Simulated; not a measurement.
**Si2Mo: density, localisation and related maps**

```
CELL_PARAMETERS angstrom
4.59143 0.00000 0.00000
-2.29572 3.97630 0.00000
0.00000 0.00000 6.56011
ATOMIC_POSITIONS crystal
Mo 0.50000 0.50000 0.83333
Mo 0.00000 0.50000 0.16667
Mo 0.50000 0.00000 0.50000
Si 0.16385 0.32769 0.50000
Si 0.67231 0.83615 0.16667
Si 0.83615 0.16385 0.83333
Si 0.83615 0.67231 0.50000
Si 0.32769 0.16385 0.16667
Si 0.16385 0.83615 0.83333
```

Space group P6₂22; a cell that goes back to a database of computed crystals (as listed there, or changed since), not necessarily the ambient phase.

The calculation used Kohn-Sham DFT of a periodic cell, BLYP with D4, built-in PAW.

In a PAW calculation such maps are meaningful between the atoms, not at the nuclei.

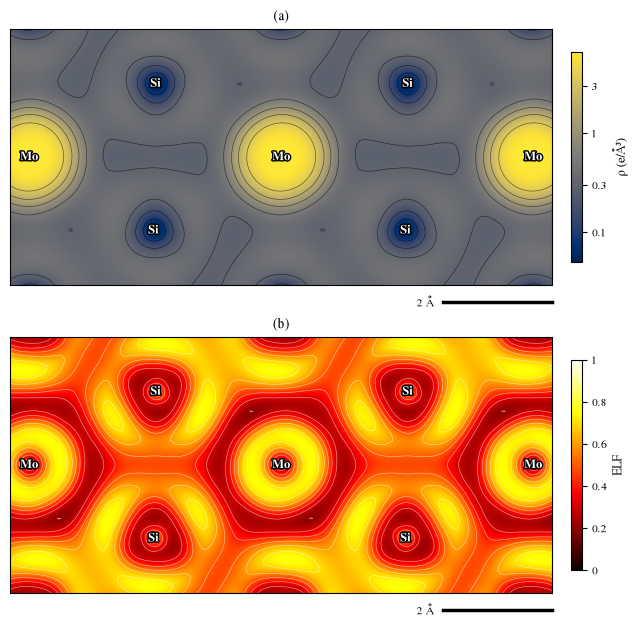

Figure 1. (a) valence charge density (pseudo); (b) electron localisation function on the (001) plane of the conventional cell.

**Read the bonding off the picture.**

Atoms in the plane: Mo and Si.
Si–Mo (2.64 Å): ρ is about 0.39 e/Å³ halfway; the ELF peaks at about 0.75 in the valence shell of Si, 0.9 Å from its nucleus, and is about 0.40 at the midpoint.
Si–Si (2.67 Å): ρ at the midpoint is about 0.29 e/Å³; the ELF peaks at about 0.55 in the valence shell of Si, 0.9 Å from its nucleus, and is about 0.45 at the midpoint.
Between the atoms the lowest density in this plane is 0.28 e/Å³.
The features right at Mo lie inside the PAW spheres, where the map follows smoothed inner orbitals and isn't to be read closely.

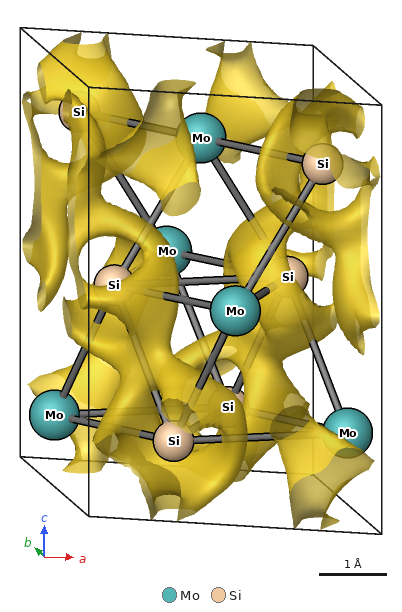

Figure 2. Isosurface of the electron localisation function at 0.65 (yellow), seen slightly off an axis. Only the valence region is drawn (cores and ρ < 0.01 e/Å³ removed). Sticks mark near contacts.

**Identify the bonds, lone pairs and shells in this picture.**

At this value the surface marks out channels that run through the cell in one direction, counted in one cell of 9 atoms. Regions shared between cells count once. Profiles from the grid: Si–Si (2.55 Å): the ELF peaks at about 0.70 between the atoms. Si–Mo (2.56 Å): the ELF peaks at about 0.75 in the valence shell of Si, 0.9 Å from its nucleus, and is about 0.40 at the midpoint.

**Does the calculation give a band gap?**

It is gapped, with a Kohn–Sham gap of 0.27 eV on the k-point mesh (the band edges may lie off the mesh, which would make the gap smaller).

A run of the BLYP+D4 cell relaxation behind this (9 atoms in its input) took 8.8 s of wall time on 4 threads of Intel Xeon 6975P-C (Granite Rapids), with a peak memory of 0.52 GiB. Command: `dft run input.yaml --threads 4 --pin off --max-ram 11264MiB --backend cpu --events-out ev --progress --plain --runs-dir out`. The host was shared, so the time is rough. The program was a development build.
